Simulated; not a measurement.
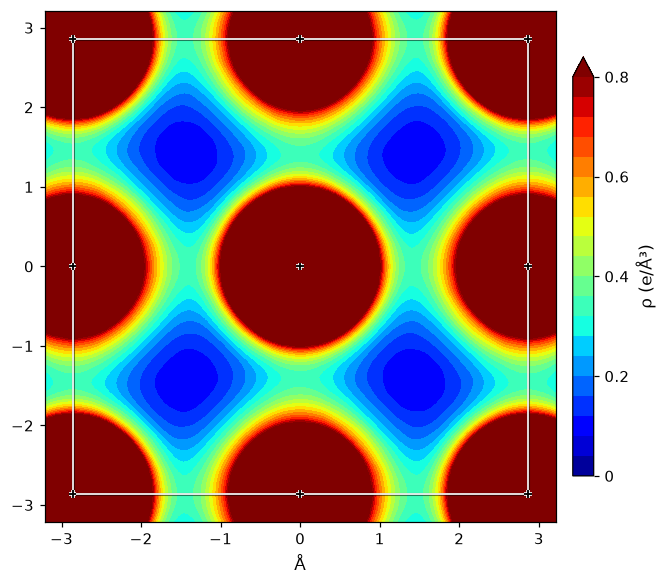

The valence pseudo-density on a plane through atoms (crosses mark nuclei in the plane).

Method: DFT, PBE, plane-wave PAW, default files, scalar-relativistic, frozen cores.

Candidates:
A. MgO, a = 4.04 Å, b = 4.04 Å, c = 4.04 Å, α = 90.00°, β = 90.00°, γ = 90.00°. Space group Fm-3m; computed pressure about 32 GPa in this cell.
B. ZrN, a = 3.23 Å, b = 3.23 Å, c = 4.48 Å, α = 90.00°, β = 90.00°, γ = 90.00°. Space group I4/mmm; computed pressure about 10 GPa in this cell; computed without spin polarisation.
C. HgTe, a = 5.72 Å, b = 5.72 Å, c = 5.72 Å, α = 90.00°, β = 90.00°, γ = 90.00°. Space group Fm-3m; computed pressure about 17 GPa in this cell.

Question: Which candidate gave the map?

Answer: Candidate C: HgTe on the (001) plane of the conventional cell, which holds Hg and Te. Hg–Te (2.86 Å): the density is about 0.34 e/Å³ at the midpoint.

Cost: 3 timed runs behind this (inputs of 2 atoms) took 8.6 to 43 s of wall time each, on one thread of Intel Xeon at 2.5 GHz (Skylake/Cascade Lake). The hosts were shared with other jobs. The program was a development build.
